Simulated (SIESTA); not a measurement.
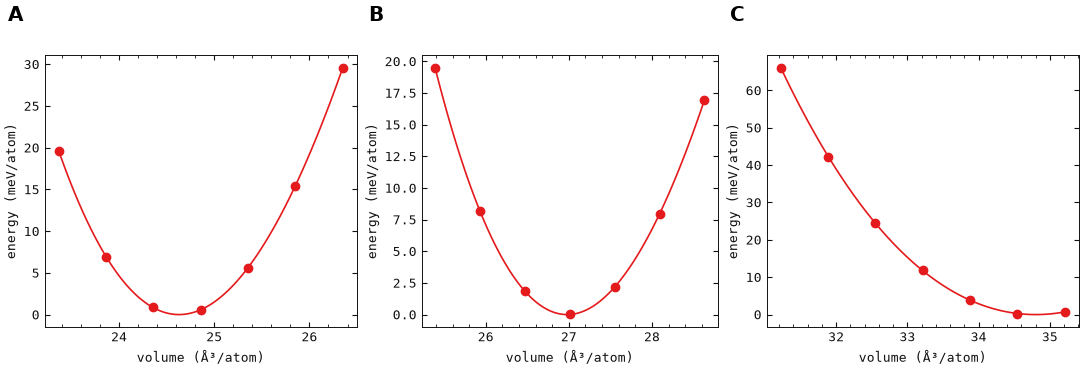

Each panel shows the energy against volume for one of these solids: HfSeS, P3m1 (No. 156); HgTe, F-43m (No. 216); In₂Se₃, P-1 (No. 2).

Calculation (SIESTA 5.4.2): DFT in numerical atomic orbitals with pseudopotentials, no spin polarisation; energies at scaled volumes of the given cell, shape and fractions fixed, counted from the fit's minimum, third-order Birch-Murnaghan fit. Level: PBEsol.

Match the panels to the solids.

Answer. A is HfSeS (energy from 0.59 meV/atom to 29.59 meV/atom, V0 24.63 Å³/atom, B0 88.6 GPa); B is In₂Se₃ (energy from 0.01 meV/atom to 19.50 meV/atom, V0 26.98 Å³/atom, B0 59.8 GPa); C is HgTe (energy from 0.17 meV/atom to 66.08 meV/atom, V0 34.8 Å³/atom, B0 48.4 GPa).

For HfSeS, limits of the calculation: mulliken charges of long orbitals; short basis over semicore shells; the atomic fractions, and in a volume scan the shape, are frozen while scaling, which makes layered, chain and framework solids too stiff.

For HgTe, limits of the calculation: mulliken charges of long orbitals; short basis over semicore shells; spin-orbit coupling left out, heavy elements; valence orbitals made in semicore potential.

For In₂Se₃, limits of the calculation: mulliken charges of long orbitals; the atomic fractions, and in a volume scan the shape, are frozen while scaling, which makes layered, chain and framework solids too stiff.

Run times: 3 timed runs behind this (PBEsol equation of state; inputs of 2 to 5 atoms) took 3.1 to 11 min of wall time each, on one thread of Arm Neoverse V1 or Intel Xeon 6975P-C (Granite Rapids). The hosts were shared with other jobs, which can slow a run.
